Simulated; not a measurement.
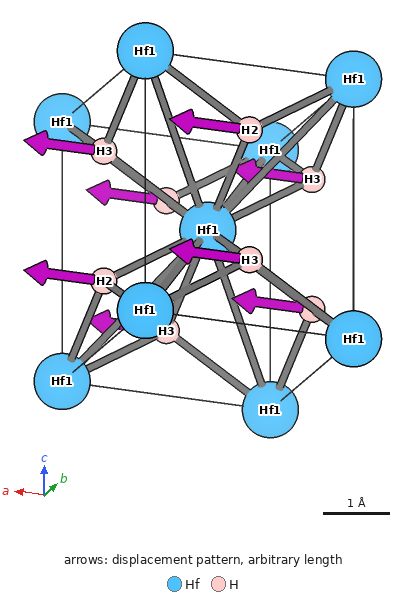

The lowest optical mode of crystalline HfH2, space group I4/mmm (No. 139), at the zone centre. The purple arrows are the displacements of the atoms (eigenvector over the root of the mass), of arbitrary overall length and sign. The picture is a ball-and-stick view of the conventional cell (2 times the calculation's cell), seen from a free direction. Lengths and directions refer to the drawn axes.

Computed with DFT LDA, scalar-relativistic, plane waves, PAW. Settings: plane-wave cutoff 420 eV; k-point mesh 18 × 18 × 18; occupations fermi dirac; smearing width 0.15 eV; no spin polarisation.

The frequencies depend somewhat on the k-mesh and the smearing.

Is this crystal at a minimum with respect to the drawn distortion?

Answer. Yes: this softest mode has a real frequency, and so have all others here. That speaks for this wave vector alone: the rest of the zone isn't judged here. This is the E_u mode (doubly degenerate; one member of the set is drawn) at 1107 cm⁻¹, the lowest optical level, infrared-active by symmetry. The Hf atoms hardly move; the H sublattice moves as a whole against them, along a; it stretches short H–Hf bonds (2.02 Å); the kinetic energy is shared as H 99 %, Hf 1 %. In this calculation the crystal has no gap, so free carriers would screen its infrared response.

Time and hardware: a run of the LDA phonon calculation behind this took 3.2 min of wall time on one thread of Arm Neoverse V1, with a peak memory of 1.4 GiB. The command was `dft run input.yaml --threads 1 --pin off --max-ram 3072MiB --backend cpu --events-out ev --progress --plain --runs-dir out`. The host was shared, so the time is rough. The program was a development build.
